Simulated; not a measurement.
# Fermi surface of AlFe$_{3}$ in space group Fm-3m

Input

```yaml
crystal:
  lattice:
    - [0.0, 2.88714215, 2.88714215]
    - [2.88714215, 0.0, 2.88714215]
    - [2.88714215, 2.88714215, 0.0]
  atoms:
    - { symbol: Al, position: [0.0, 0.0, 0.0] }
    - { symbol: Fe, position: [0.5, 0.5, 0.5], spin: 4.0 }
    - { symbol: Fe, position: [0.25, 0.25, 0.25], spin: 4.0 }
    - { symbol: Fe, position: [0.75, 0.75, 0.75], spin: 4.0 }
basis:
  ecutwfc: 420
kpoints:
  mp_grid: { grid: [12, 12, 12] }
hamiltonian:
  xc: pbe
scf:
  occupations: { method: gaussian, width: 0.05 }
output:
  forces: true
  eigenvalues: true
  eigenstates:
    nscf_kmesh: { grid: [34, 34, 34] }
    top_band: c6
    de_dk: true
    localisation: true
  stress: true
  populations: true
checkpoint:
  write: ck
  compress: false
  write_wavefunctions: false
  write_every: 100000
magnetization:
  spin_polarized: true
```

Command:

```sh
dft run input.yaml --threads 1 --pin off --max-ram 3072MiB --backend cpu --events-out ev --progress --plain --runs-dir out
```

These are results of DFT PBE, scalar-relativistic, plane waves, PAW; levels and slopes on a dense k mesh at the converged density, not measurements. Collinear spin polarisation. k mesh for the levels: 34×34×34. The geometry was not relaxed (residual pressure −3 GPa). The cell comes from a database of computed structures, not from a measurement.

## 1. The sheets

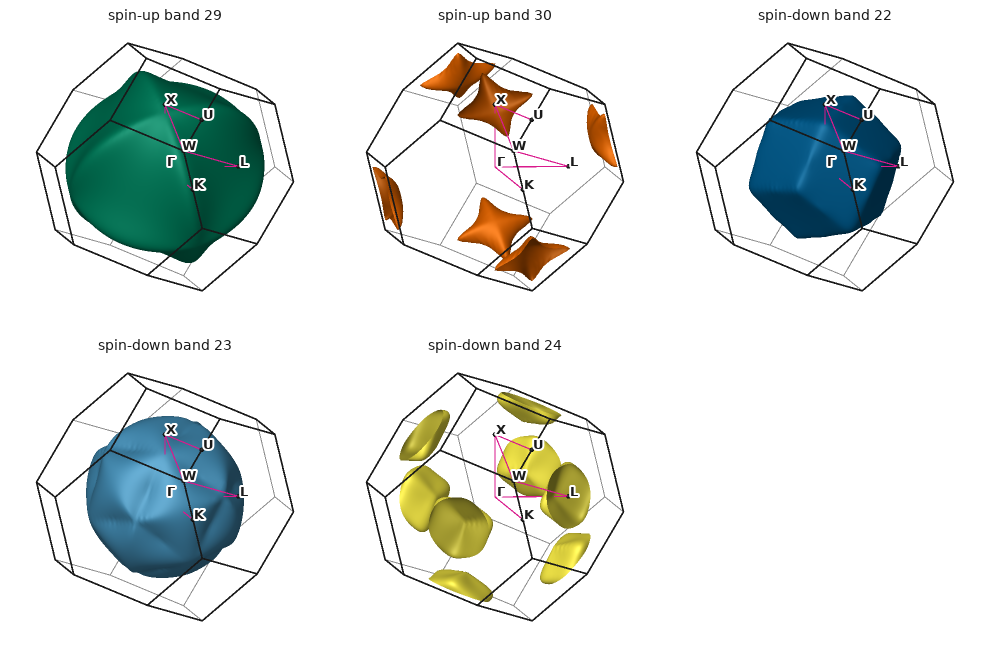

Fermi surface of this crystal. Each panel holds one band. The brighter face of a sheet looks towards empty states.

Q: Describe the Fermi surface sheet by sheet.

A: Five bands cross the Fermi level; this is a three-dimensional metal.

Spin-up band 29: one hole pocket centred at Γ (52 % of the zone).
Spin-up band 30: three electron pockets centred at X (each 0.75 % of the zone).
Spin-down band 22: one hole pocket centred at Γ (23 % of the zone).
Spin-down band 23: one hole pocket centred at Γ (32 % of the zone).
Spin-down band 24: four electron pockets centred at L (each 1.2 % of the zone).
A pocket cut by a face of the zone is counted once with the part on the opposite face.

Q: What does the calculation give for N(E_F) and the Drude plasma frequency?

A: The density of states at the Fermi level is 2.7 states/eV per primitive cell. The intraband plasma frequency is 4.0 eV in all directions.

## 2. The two spins

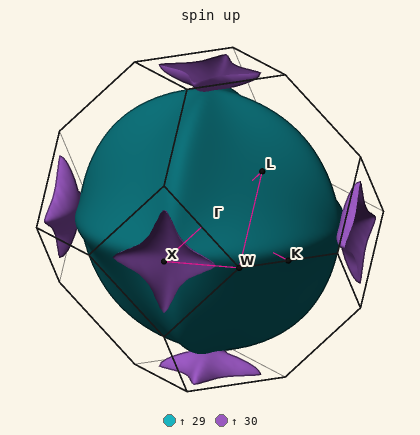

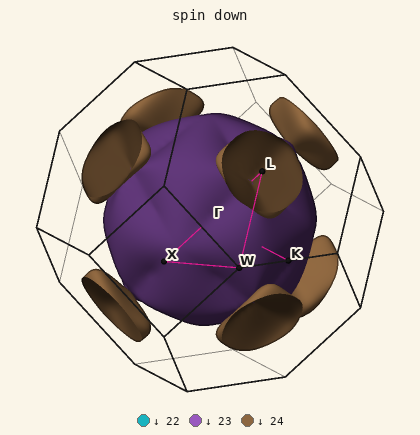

Spin-resolved Fermi surfaces of this crystal; the net moment is 6.0 μB per cell, and spin up is the majority channel.

Q: How do the two spin channels differ at the Fermi level?

A: Spin up has two and spin down three bands crossing, with 0.65 and 2.1 states/eV per cell, so (N↑ − N↓)/(N↑ + N↓) = −0.52.

## 3. Speeds

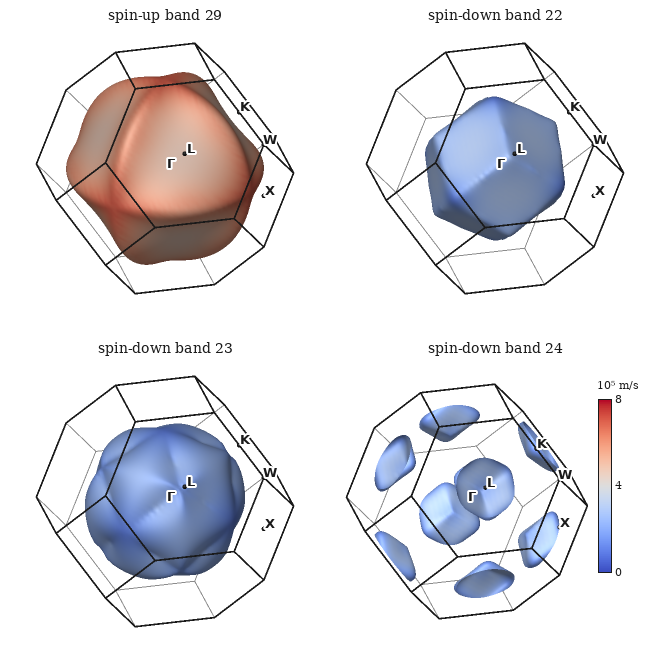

Fermi surface of this crystal (the four sheets of greatest area among five bands), coloured by the Fermi speed.

Q: Give the range and mean of the Fermi speed for each band.

A: Spin-up band 29: 4.7 to 6.8 × 10⁵ m/s over most of the sheet, 5.5 × 10⁵ m/s on average over states. Spin-down band 22: 1.7 to 3.0 × 10⁵ m/s over most of the sheet, 2.5 × 10⁵ m/s on average over states. Spin-down band 23: 1.4 to 2.5 × 10⁵ m/s over most of the sheet, 2.1 × 10⁵ m/s on average over states. Spin-down band 24: 1.7 to 2.8 × 10⁵ m/s over most of the sheet, 2.3 × 10⁵ m/s on average over states.

Q: Which of these bands adds most to the density of states at the Fermi level?

A: Spin-down band 23, with 0.98 of 2.7 states/eV per cell.

## 4. Cuts and bands

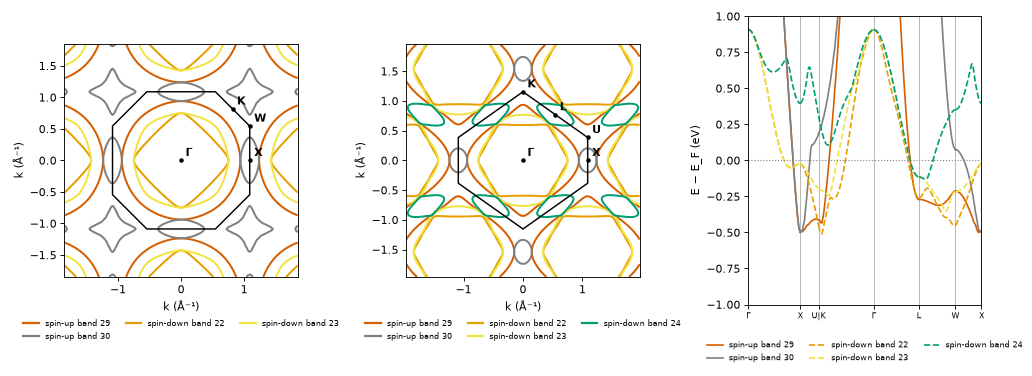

This crystal: cuts through the Fermi surface in the plane through Γ, X and W and the plane through Γ, X and L, and the bands that cross the Fermi level.

Q: For each band, read its level at the labelled points (eV from the Fermi level).

A:
```csv
band,Γ,X,L
spin-up band 29,above,−0.50,−0.27
spin-up band 30,above,−0.50,above
spin-down band 22,+0.91,−0.02,−0.26
spin-down band 23,+0.91,−0.02,−0.11
spin-down band 24,+0.91,+0.39,−0.11
```

Negative values are filled states; "above" and "below" lie outside the plotted window.

The run ends with a net moment of 6.0 μB a cell, the order reached from its starting moments, not necessarily the lowest. Necks and pockets thinner than about two mesh steps aren't resolved, so separate pockets may in truth be joined.

Time for the whole run: 2.1 min on 1 thread of Intel(R) Xeon(R) Platinum 8259CL CPU @ 2.50GHz (Skylake/Cascade Lake), with other jobs on the host, peak memory 1.5 GiB.
